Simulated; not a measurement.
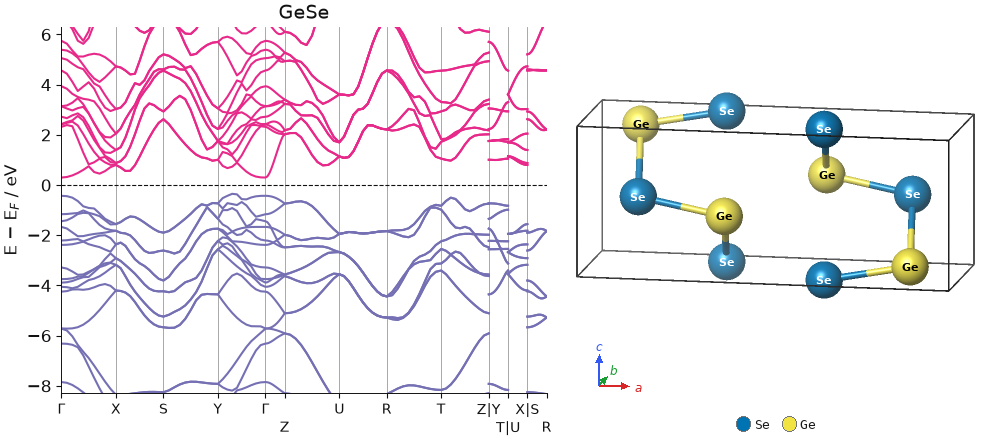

Band structure, beside the structure. Energies are counted from the Fermi level.

Structure: GeSe, space group Pnma, 8 atoms in the cell; a = 10.79 Å, b = 3.82 Å, c = 4.38 Å, α = 90.00°, β = 90.00°, γ = 90.00°.

PBE, PseudoDojo standard (PBE files), no spin polarisation, no spin-orbit coupling, 3×7×6 k mesh, 1170 eV cutoff.

Metal, semiconductor or insulator, and what is the gap?

Answer. The material is gapped. The gap along this path is 0.65 eV and indirect, from the valence-band top between Y and Γ to the conduction-band bottom at Γ; the smallest direct gap is 0.73 eV, at Γ. At Γ the top valence band lies only 0.08 eV lower.

How much do the top valence band and the lowest conduction band disperse along the path?

Answer. The top valence band spans 1.6 eV and the lowest conduction band 2.3 eV.

Spin-orbit coupling is left out, which matters for Se and Ge. LDA, GGA and most meta-GGA functionals understate gaps. The cell is at 3 GPa in this functional. In reduced coordinates of the cell that was run, X is (0, 0.5, 0), S is (0, 0.5, 0.5), Y is (0, 0, 0.5), Z is (0.5, 0, 0), U is (0.5, 0.5, 0), R is (0.5, 0.5, 0.5) and T is (0.5, 0, 0.5).

The PBE band structure behind this (8 atoms in its input) needed 54 s (wall time) on 2 threads of AMD EPYC 9B45 (Zen 5), with a peak memory of 4.2 GiB. Command: `dft run input.yaml --threads 2 --pin off --max-ram 5120MiB --backend cpu --events-out ev --progress --plain --runs-dir out`. The host was shared, so the time is rough. The program was a development build.
